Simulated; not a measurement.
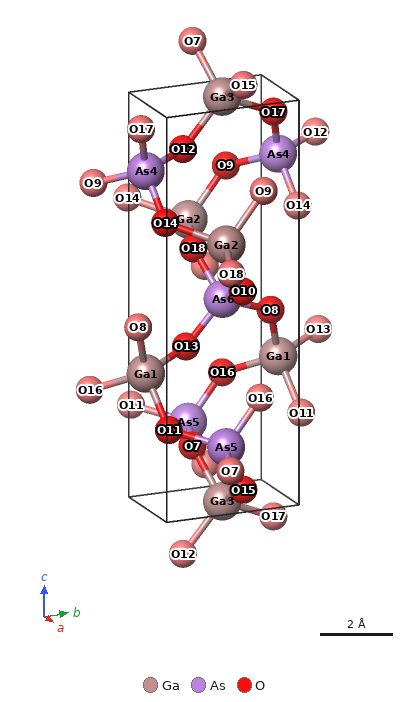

*The input geometry (ball-and-stick view of the cell of the calculation, seen slightly off an axis; neighbours outside the cell are drawn fainter; atoms are numbered from 1 in the order of the input).*

## Band-structure calculation of GaAsO4 (part 1 of 2)

System: GaAsO4 (P3₁21, 18 atoms in the cell).
Method: DFT, HSE06, plane waves, PAW, no spin polarisation (unnamed code).

The structure derives from a Materials Project entry. The geometry comes from this level: r2SCAN. Figures and captions count atoms from 1; the log counts them from 0 in places.

**Output**
```
Warning: output.stress: scf.convergence.dr2_threshold = 1e-7 eV (the SCF's general default) is looser than the 1.6e-9 eV advised for a printed stress (1e-10 eV for each atom of the cell: 18, of which 16 are counted). What an SCF threshold leaves in a stress goes as its square root, and in the free energy as the threshold itself, and one threshold admits the most on a small cell: of the crystals measured, under no hybrid functional and no lock of the moments, on runs that ended without the residual-converged pass, on stresses that held no estimate of that error, the worst erred by over 100 MPa in a component at 1e-7 eV an atom and by under 5 at 1e-10. Set scf.convergence.dr2_threshold to 1.6e-9 eV or tighter. The threshold is an SCF's pass mark: one that does not reach it within its budget of iterations ends unconverged, or closes short of it on a stop that the run arms, and scf.convergence.dr2_threshold's page says what that costs each kind of run
Warning: output.stress: scf.exx.energy_threshold = 1e-6 eV is looser than the 1.6e-7 eV advised for a stress under a hybrid functional (1e-8 eV for each atom of the cell: 18, of which 16 are counted). Every SCF of the exchange loop can meet its threshold on dr2 while the loop round them stops early: no threshold on dr2 bounds what that leaves in the stress. Set scf.exx.energy_threshold to 1.6e-7 eV or tighter. The threshold is the loop's pass mark: a loop that does not reach it within its budget of cycles ends unconverged, and scf.exx.energy_threshold's page has the law
scf.n_extra_bands = 8 over 78 filled bands (N_el = 156.0): the run solves 86 bands
Engine: dft, x86_64-unknown-linux-gnu
Pseudopotentials: kind: paw
Pseudopotential: Ga, paw, valence charge 13, recommended cutoff 420 eV (normal), Ga.paw
Pseudopotential: As, paw, valence charge 15, recommended cutoff 420 eV (normal), As.paw
Pseudopotential: O, paw, valence charge 6, recommended cutoff 420 eV (normal), O.paw
Functional definition: HSE06
  parameter a = 0.25
  parameter omega = 0.11/bohr
  exchange = pbe_x - a*pbe_x_sr(omega) + a*exact_x_sr(omega)
  correlation = pbe_c
davidson cushion auto → on  (no smearing: the cushion is to keep the highest requested band from converging to the state above it; pin scf.eigensolver.cushion to override)
Crystal: 18 atoms, lattice volume = 247.471 Å³
Basis set: ecut = 420 eV, 4857 PW (Γ), exchange–correlation on 72×72×160 points (8 copies of the dense FFT grid, shifted against one another)
Bands: 86, of which v1, the nominal top of the filled ones, is band 78 counted from 1 (77 counted from 0)
Symmetry: 6 space group operations
Space group: P3121 (ITA 152), of the structure as read, at distance tolerance 6.3e-5 Å
k-points: 14 of 72 (time reversal used)
Non-local potential: Ga, projectors of the file, l = 0: 2, l = 1: 2, l = 2: 3, l = 3: 1
Non-local potential: As, projectors of the file, l = 0: 2, l = 1: 2, l = 2: 3, l = 3: 1
Non-local potential: O, projectors of the file, l = 0: 2, l = 1: 2, l = 2: 1
PAW form: soft (Blöchl's): semilocal exchange-correlation on the pseudo side does not see the compensation charge
PAW frozen core: Ga, regenerated for the run's functional, and the local potential with it (the file was generated under x = pbe(κ = 0.804, μ = 0.2195149727645171), c = pbe(β = 0.06672455060314922))
PAW frozen core: As, regenerated for the run's functional, and the local potential with it (the file was generated under x = pbe(κ = 0.804, μ = 0.2195149727645171), c = pbe(β = 0.06672455060314922))
PAW frozen core: O, regenerated for the run's functional, and the local potential with it (the file was generated under x = pbe(κ = 0.804, μ = 0.2195149727645171), c = pbe(β = 0.06672455060314922))
PAW one-centre angular grid: Ga, 590 points (default); XC on 64 Gauss nodes
PAW one-centre angular grid: As, 590 points (default); XC on 64 Gauss nodes
PAW one-centre angular grid: O, 110 points (default); XC on 96 Gauss nodes
Initial density: superposition of atomic densities (neutral atoms: chi_scale 0, normalization atom), corrected by the library's trained network
Initial wavefunctions: pseudopotential atomic-orbital guess
Functional: x = pbe(κ = 0.804, μ = 0.2195149727645171), c = pbe(β = 0.06672455060314922), warm-up for x = pbe(κ = 0.804, μ = 0.2195149727645171) + 0.25 (exact − pbe) at short range (hse, ω = 0.20786987370883472 Å⁻¹), c = pbe(β = 0.06672455060314922); HSE06 as pw.x's `hse` composes it (authors' and Libxc's form: `xc: wpbeh`)
SCF iter   1: F=—  HF=-32723.348699 eV  |F-HF|=—  |Δ(HF+E_count)|=         —  Δρ=1.61e-3  dr2=4.96e-3  ethr=1.77e-3  ⟨swp⟩=8.0  Hψ=5707  notcnv=0
preconditioner: auto → none  [insulator: Δε(μ)=3.520 eV  Ē_g=14.772 eV  n_scr=56 (ndim 8)  ℏωp=26.5 eV  f_vac=0.175]
SCF iter   2: F=—  HF=-32723.355943 eV  |F-HF|=—  |Δ(HF+E_count)|=   7.24e-3  Δρ=1.04e-3  dr2=2.03e-3  ethr=3.18e-6  ⟨swp⟩=5.8  Hψ=4911  notcnv=0  defer=2
SCF iter   3: F=-32723.356455 eV  HF=-32723.355956 eV  |F-HF|=5.00e-4  |Δ(HF+E_count)|=   1.29e-5  Δρ=4.74e-4  dr2=2.64e-4  ethr=1.30e-6  ⟨swp⟩=3.8  Hψ=3175  notcnv=0  defer=2
SCF 1 stopped early in 3 iterations: F = -32723.356455 eV  dr2 = 2.64e-4
  greatest PAW one-centre occupation: 1.000 electrons in one spin orbital (limit 2), on the As atom at site 5 (counted from 0), in its partial waves of l = 2
Initial density: handed on by an earlier stage of this run
Initial wavefunctions: those handed on with the density
Functional: x = pbe(κ = 0.804, μ = 0.2195149727645171) + 0.25 (exact − pbe) at short range (hse, ω = 0.20786987370883472 Å⁻¹), c = pbe(β = 0.06672455060314922); HSE06 as pw.x's `hse` composes it (authors' and Libxc's form: `xc: wpbeh`)
Exchange kernel: α = 0.2500, screened, ω = 0.2079 Å⁻¹, Wigner–Seitz truncation, v(0) = 1046.8264 eV·Å³, q-mesh 6×6×2, nearest image of the exchange supercell L = 22.88 Å, pair-density grid 24×24×60, without the augmentation charges, whose exchange is taken in its separable form by FFT convolution over the k-point mesh (sized by the pseudopotential files, 30×30×80 at the most), smooth part of the exact exchange by density-matrix convolution in up to 10.93 GiB of GPU memory as planned if the GPU has room (build and FFT work areas not counted)
Frozen-core exchange: fock
SCF iter   1: F=—  HF=-32726.619226 eV  |F-HF|=—  |Δ(HF+E_count)|=         —  Δρ=1.19e-2  dr2=1.80e-1  ethr=1.69e-6  ⟨swp⟩=8.1  Hψ=6456  notcnv=0
preconditioner: auto → none  [insulator: Δε(μ)=5.398 eV  Ē_g=17.615 eV  n_scr=56 (ndim 8)  ℏωp=26.5 eV  f_vac=0.176]
SCF iter   2: F=—  HF=-32726.541192 eV  |F-HF|=—  |Δ(HF+E_count)|=   7.80e-2  Δρ=4.72e-3  dr2=2.59e-2  ethr=1.69e-6  ⟨swp⟩=4.0  Hψ=5024  notcnv=0
SCF iter   3: F=—  HF=-32726.612587 eV  |F-HF|=—  |Δ(HF+E_count)|=   7.14e-2  Δρ=3.10e-3  dr2=1.30e-2  ethr=1.69e-6  ⟨swp⟩=4.6  Hψ=4627  notcnv=0
SCF iter   4: F=—  HF=-32726.608955 eV  |F-HF|=—  |Δ(HF+E_count)|=   3.63e-3  Δρ=8.35e-4  dr2=7.22e-4  ethr=1.69e-6  ⟨swp⟩=3.0  Hψ=3612  notcnv=0
SCF iter   5: F=—  HF=-32726.610421 eV  |F-HF|=—  |Δ(HF+E_count)|=   1.47e-3  Δρ=5.31e-4  dr2=5.80e-4  ethr=3.60e-7  ⟨swp⟩=4.7  Hψ=3374  notcnv=0
iter 6 solved again at ethr=2.35e-8 eV; its pass at ethr=3.60e-7 eV (dr2=3.67e-5 eV) is discarded
SCF iter   6: F=—  HF=-32726.610262 eV  |F-HF|=—  |Δ(HF+E_count)|=   1.59e-4  Δρ=1.25e-4  dr2=5.22e-5  ethr=2.35e-8  ⟨swp⟩=2.0  Hψ=6032  notcnv=0
SCF iter   7: F=-32726.610249 eV  HF=-32726.610250 eV  |F-HF|=6.50e-7  |Δ(HF+E_count)|=   1.25e-5  Δρ=2.44e-5  dr2=1.61e-5  ethr=2.35e-8  ⟨swp⟩=3.0  Hψ=3140  notcnv=0
SCF 2 stopped early in 7 iterations: F = -32726.610249 eV  dr2 = 1.61e-5
  Residual-converged pass: ⟨swp⟩=4.0  Hψ=3919  notcnv=0  max |occ|·‖R‖ = 6.5e-6 eV (tolerance 6.7e-6 eV)  dr2=1.61e-5  dr2_onsite=3.32e-7  max |Δocc| = 0.0e0
  greatest PAW one-centre occupation: 1.000 electrons in one spin orbital (limit 2), on the As atom at site 3 (counted from 0), in its partial waves of l = 2
hybrid outer 1: dexx = +8.530e-2 eV, tail = 7.27e-4 eV
Exchange kernel: α = 0.2500, screened, ω = 0.2079 Å⁻¹, Wigner–Seitz truncation, v(0) = 1046.8264 eV·Å³, q-mesh 6×6×2, nearest image of the exchange supercell L = 22.88 Å, pair-density grid 24×24×60, without the augmentation charges, whose exchange is taken in its separable form by FFT convolution over the k-point mesh (sized by the pseudopotential files, 30×30×80 at the most), smooth part of the exact exchange by density-matrix convolution in up to 10.93 GiB of GPU memory as planned if the GPU has room (build and FFT work areas not counted)
Frozen-core exchange: fock
SCF iter   1: F=—  HF=-32726.609291 eV  |F-HF|=—  |Δ(HF+E_count)|=         —  Δρ=5.54e-5  dr2=5.30e-6  ethr=2.33e-6  ⟨swp⟩=3.3  Hψ=2758  notcnv=0
preconditioner: auto → none  [insulator: Δε(μ)=5.406 eV  Ē_g=17.546 eV  n_scr=56 (ndim 8)  ℏωp=26.5 eV  f_vac=0.185]
SCF iter   2: F=—  HF=-32726.609308 eV  |F-HF|=—  |Δ(HF+E_count)|=   1.62e-5  Δρ=4.22e-5  dr2=2.99e-6  ethr=3.01e-9  ⟨swp⟩=6.2  Hψ=5115  notcnv=0  defer=3
SCF iter   3: F=—  HF=-32726.609307 eV  |F-HF|=—  |Δ(HF+E_count)|=   7.73e-7  Δρ=1.30e-5  dr2=1.71e-7  ethr=1.80e-9  ⟨swp⟩=3.0  Hψ=3224  notcnv=0
SCF iter   4: F=—  HF=-32726.609307 eV  |F-HF|=—  |Δ(HF+E_count)|=   6.35e-7  Δρ=2.72e-6  dr2=1.22e-8  ethr=7.45e-11  ⟨swp⟩=6.3  Hψ=4280  notcnv=0  defer=2
SCF iter   5: F=-32726.609307 eV  HF=-32726.609307 eV  |F-HF|=2.40e-9  |Δ(HF+E_count)|=   1.76e-8  Δρ=1.08e-6  dr2=3.13e-9  ethr=6.60e-12  ⟨swp⟩=4.0  Hψ=4338  notcnv=0
SCF 3 converged in 5 iterations: F = -32726.609307 eV  dr2 = 3.13e-9
  Residual-converged pass: ⟨swp⟩=2.0  Hψ=2386  notcnv=0  max |occ|·‖R‖ = 1.1e-6 eV (tolerance 1.3e-6 eV)  dr2=3.13e-9  dr2_onsite=7.14e-10  max |Δocc| = 0.0e0
  greatest PAW one-centre occupation: 1.000 electrons in one spin orbital (limit 2), on the As atom at site 4 (counted from 0), in its partial waves of l = 2
hybrid outer 2: dexx = +4.753e-6 eV, tail = 1.72e-7 eV, Δε = 2.36e-3 eV (about 6.35e-5 eV left of the loop's levels), ΔF = 1.20e-2 eV/Å (tail 1.54e-3)
Exchange kernel: α = 0.2500, screened, ω = 0.2079 Å⁻¹, Wigner–Seitz truncation, v(0) = 1046.8264 eV·Å³, q-mesh 6×6×2, nearest image of the exchange supercell L = 22.88 Å, pair-density grid 24×24×60, without the augmentation charges, whose exchange is taken in its separable form by FFT convolution over the k-point mesh (sized by the pseudopotential files, 30×30×80 at the most), smooth part of the exact exchange by density-matrix convolution in up to 10.93 GiB of GPU memory as planned if the GPU has room (build and FFT work areas not counted)
Frozen-core exchange: fock
SCF iter   1: F=—  HF=-32726.609307 eV  |F-HF|=—  |Δ(HF+E_count)|=         —  Δρ=2.64e-6  dr2=8.36e-9  ethr=5.50e-10  ⟨swp⟩=6.4  Hψ=2924  notcnv=0
preconditioner: auto → none  [insulator: Δε(μ)=5.405 eV  Ē_g=17.546 eV  n_scr=56 (ndim 8)  ℏωp=26.5 eV  f_vac=0.185]
SCF iter   2: F=-32726.609307 eV  HF=-32726.609307 eV  |F-HF|=2.04e-10  |Δ(HF+E_count)|=  3.93e-10  Δρ=7.67e-7  dr2=8.94e-10  ethr=5.01e-12  ⟨swp⟩=4.0  Hψ=4318  notcnv=0
SCF 4 converged in 2 iterations: F = -32726.609307 eV  dr2 = 8.94e-10
  Residual-converged pass: ⟨swp⟩=2.0  Hψ=2157  notcnv=0  max |occ|·‖R‖ = 1.7e-6 eV (tolerance 2.3e-6 eV)  dr2=8.94e-10  dr2_onsite=2.31e-10  max |Δocc| = 0.0e0
```

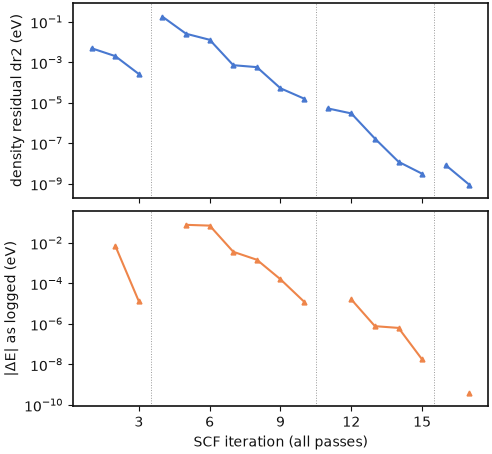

*Convergence of the self-consistent field: density residual dr2 and size of the energy change against the SCF iteration. The run starts with a semilocal functional; after that each stretch between dotted lines is one SCF of the hybrid functional between two exact rebuilds of the exchange operator by the outer loop. Early passes are stopped at a loose threshold.*

The passes take 3, 7, 5 and 2 iterations.

```
hybrid outer 3: dexx = +4.265e-9 eV, tail = 2.36e-9 eV, Δε = 9.77e-5 eV (about 1.59e-5 eV left of the loop's levels), ΔF = 1.14e-4 eV/Å (tail 1.76e-4)
the search or the solves at the SCF's close seem to have found levels that the self-consistency loop had missed (the run counts 1). By its estimate they hold under 1e-12 electrons; where the run keeps them, the occupations were computed again with them
NSCF: frozen V_eff on 7 k-points
hybrid SCF converged: 3 outer / 14 inner (+3 warm-up), last move |dexx| = 4.27e-9 eV, tail = 2.36e-9 eV
Stability not checked: this state was not tested for a lower state beside it, because the functional holds exact exchange (a hybrid, or Hartree-Fock), whose exchange loop this test does not read (fock_operator; see scf.lower_state_search)
Free energy (F): -32726.609307 eV
Frozen-core exchange: fock
Harris-Foulkes:  -32726.609307 eV  (|F-HF|=2.04e-10)
Internal energy: -32726.609307 eV  (E = F + TS)
E sigma→0 (E₀):  -32726.609307 eV
Fermi energy:    2.375095 eV
--- Per-component energies (eV) ---
  E_band       = -1842.031638
  E_kinetic    = 2768.458089
  E_local      = -18665.490614  (includes V_loc(G=0)·N_el)
  E_nonlocal   = -122.929981
  E_hartree    = 8579.946541
  E_xc         = -1055.728905
  E_vxc        = -1213.746280  (∫ρ·V_xc dr)
  E_exx        = -564.892144  (= α·E_x^exact, valence–valence)
  E_paw        = -13123.749668  (= ΣΔE_a)
  E_vpaw       = -638.459735  (= ΣTr[D̂ρ^β])
  E_aug_tail   = 0.028715  (compensation charges beyond the density's cutoff)
  E_ewald      = -10539.987429
  E_core_change = -2.263912  (= ΣΔE_core)
  E_smearing   = -0.000000  (= −TS)
  E_closure    = 0.000000  (closes the sum)
  Σ components = -32726.609307   (vs F -32726.609307, Δ=0.00e0)
--- Forces (eV/Å), atoms counted from 1 ---
  atom   1  Ga    -0.00404771    -0.00000000    -0.00000000
  atom   2  Ga     0.00202385    -0.00350542     0.00000000
  atom   3  Ga     0.00202385     0.00350542    -0.00000000
  atom   4  As    -0.01780528    -0.00000000     0.00000000
  atom   5  As     0.00890264    -0.01541982     0.00000000
  atom   6  As     0.00890264     0.01541982    -0.00000000
  atom   7  O     -0.24291624     0.07095414     0.01196767
  atom   8  O      0.06001003    -0.24584870     0.01196767
  atom   9  O      0.18290621     0.17489457     0.01196767
  atom  10  O     -0.24291624    -0.07095414    -0.01196767
  atom  11  O      0.06001003     0.24584870    -0.01196767
  atom  12  O      0.18290621    -0.17489457    -0.01196767
  atom  13  O      0.07374032     0.13307508     0.23200195
  atom  14  O     -0.15211656    -0.00267655     0.23200195
  atom  15  O      0.07837624    -0.13039853     0.23200195
  atom  16  O      0.07374032    -0.13307508    -0.23200195
  atom  17  O     -0.15211656     0.00267655    -0.23200195
  atom  18  O      0.07837624     0.13039853    -0.23200195
  max |Σ_I F_I| component: 5.55e-17 eV/Å
--- Stress (GPa, compression-positive) ---
       -0.004857       0.000000      -0.000000
        0.000000      -0.004857       0.000000
       -0.000000       0.000000      -0.266066
  P = ⅓ Tr σ = -0.0919 GPa (-0.919 kbar)
--- Band table (eV; the first three rows and the last of 14) ---
  k-point 0: bands = ["-35.7587", "-35.7587", "-35.7586", "-35.7467", "-35.7467", "-35.7467", "-35.7465", "-35.7465", "-35.7465", "-35.6308", "-35.6308", "-35.6308", "-35.6199", "-35.6199", "-35.6199", "-18.5024", "-18.2629", "-18.2629", "-16.3578", "-16.3578", "-16.1470", "-16.0938", "-16.0938", "-16.0617", "-16.0069", "-16.0069", "-15.9340", "-11.6954", "-11.6954", "-11.6000", "-11.5988", "-11.5988", "-11.5929", "-11.5919", "-11.5919", "-11.4662", "-11.4652", "-11.4652", "-11.4429", "-11.4368", "-11.4068", "-11.4068", "-7.0818", "-6.1105", "-6.1105", "-3.3597", "-3.3597", "-2.7152", "-2.3652", "-2.3652", "-2.1534", "-2.1479", "-2.1479", "-1.8440", "-0.1138", "-0.1138", "0.1672", "0.1672", "0.2324", "0.3589", "0.5585", "1.0142", "1.0142", "1.0277", "1.2220", "1.2220", "1.4289", "1.4967", "1.4967", "1.8333", "1.8333", "1.8699", "1.9810", "1.9827", "1.9827", "2.2230", "2.2922", "2.2922", "7.7805", "9.7528", "9.7528", "12.0777", "12.0777", "12.8543", "12.8543", "13.1984"]
```

The HSE06 single point behind this (18 atoms in its input) needed 3.5 min on one NVIDIA H100 GPU, with 2 threads of AMD EPYC 7R13 (Zen 3). The host was shared, so the time is rough. The unnamed code was a development build.
